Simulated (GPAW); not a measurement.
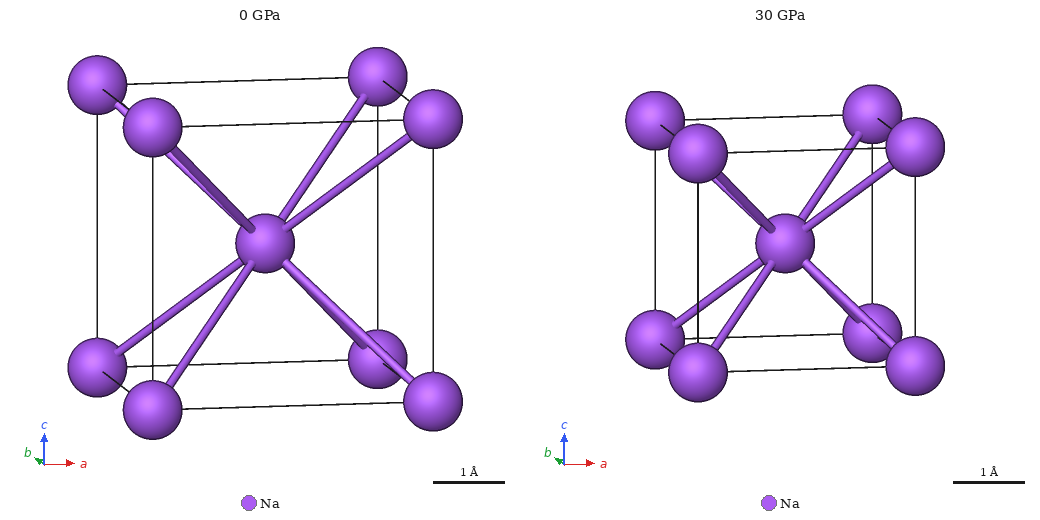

Na, body-centred cubic (W type), space group Im-3m (No. 229), relaxed (cell and atoms) under a series of hydrostatic pressures; the conventional cell is drawn at the lowest and the highest, to one scale (sticks follow a distance rule). The start was a structure as deposited in the Crystallography Open Database.

Alike in all runs: GPAW 26.7.0; functional LDA; potentials the program's PAW data sets (release 1.2.1) made for this functional; cutoff 800 eV; k mesh 9 × 9 × 9 on the run's cell of 1 atom; occupations fermi-dirac, width 0.05 eV; no spin polarisation; no spin-orbit coupling.

| pressure (GPa) | volume (Å³/atom) | a (Å) |
| --- | --- | --- |
| 0.0 | 33.394 | 4.057 |
| 2.0 | 28.340 | 3.841 |
| 5.0 | 24.517 | 3.660 |
| 10.0 | 21.049 | 3.479 |
| 19.8 | ? | ? |
| 29.8 | 15.539 | 3.144 |

Q: Fit a third-order Birch-Murnaghan equation to the rows given and use it to fill in the volume that is left out.

A: The fit gives V0 = 33.33 Å³/atom, B0 = 8.9 GPa and B0′ = 3.9, which puts the volume at 19.8 GPa at 17.55 Å³/atom. The run gave volume 17.534 Å³/atom; a 3.273 Å.

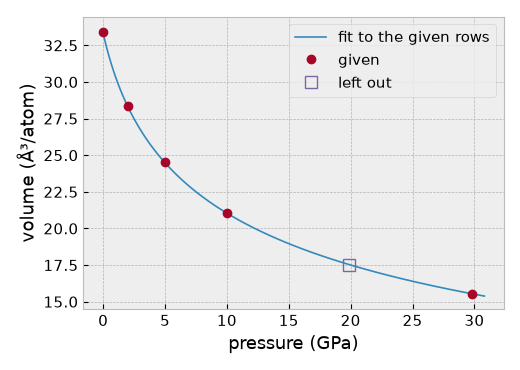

Volume against pressure, with the fit. The structure was kept in its own symmetry, so a change to another phase within this range wouldn't be seen.

Caveat: later steps reuse the first step's grids.

Cost: 6 timed runs behind this (LDA cell relaxation) needed 13 to 21 s of wall time each (median 18 s), on one thread of Intel Xeon 6975P-C (Granite Rapids). The hosts were shared with other jobs.
